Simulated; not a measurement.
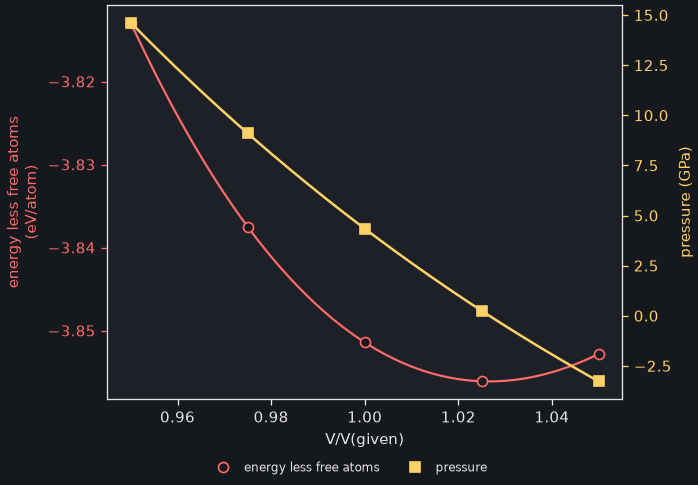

The plot gives the computed energy less free atoms and pressure against V/V(given) for CuPd, space group Pm-3m (No. 221).

Cell as given: a = 2.988 Å, b = 2.988 Å, c = 2.988 Å, α = 90.00°, β = 90.00°, γ = 90.00°; 2 atoms.

Calculation: periodic Kohn-Sham DFT of a crystal at fixed atoms, scaled to the stated factor times the given cell; pressure positive in compression, energy less spherical unpolarised free atoms. Level: PBE.

method all-electron LAPW; relativity scalar; k mesh 14×14×14; occupations Fermi–Dirac; smearing width 0.03 eV; basis error target 1 (meV/atom); nucleus Gaussian.

V(given) is 13.34 Å³/atom.

Tabulate the plotted points.

```
V/V(given)  energy less free atoms (eV/atom)  pressure (GPa)
     0.950                           -3.8129            14.6
     0.975                           -3.8375             9.1
     1.000                           -3.8514             4.3
     1.025                           -3.8561             0.3
     1.050                           -3.8528            -3.3
```

Timing: 5 timed runs behind this (inputs of 2 atoms) needed 17 to 25 s of wall time each (median 19 s), on one thread (processor not recorded). The program was a development build.
